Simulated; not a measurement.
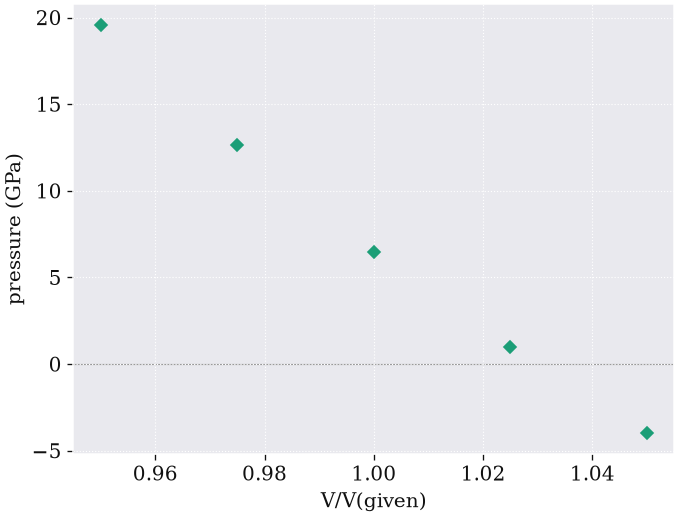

The picture above shows the pressure against V/V(given).

Computed with an electronic-structure code: periodic Kohn-Sham DFT of a crystal at fixed atoms, scaled to the stated factor times the given cell; pressure positive in compression, energy less spherical unpolarised free atoms. Level: r2SCAN.

> For which of these solids was it computed?
A. Y, Fm-3m (No. 225), 33.2 Å³/atom
B. ZrRh, Pm-3m (No. 221), 17.7 Å³/atom
C. N, P6_3/mmc (No. 194), 6.7 Å³/atom

C, N: pressure from −4.0 GPa to 19.6 GPa. The others give: Y, pressure from −1.968 GPa to 2.434 GPa; ZrRh, pressure from −6.7 GPa to 7.2 GPa.

For N, limits of the calculation: shape and atomic fractions are frozen while scaling, which makes layered, chain and framework solids too stiff.

Timing: 15 timed runs behind this took 7.1 to 20 s of wall time each (median 14 s), on one thread (processor not recorded). The program was a development build.
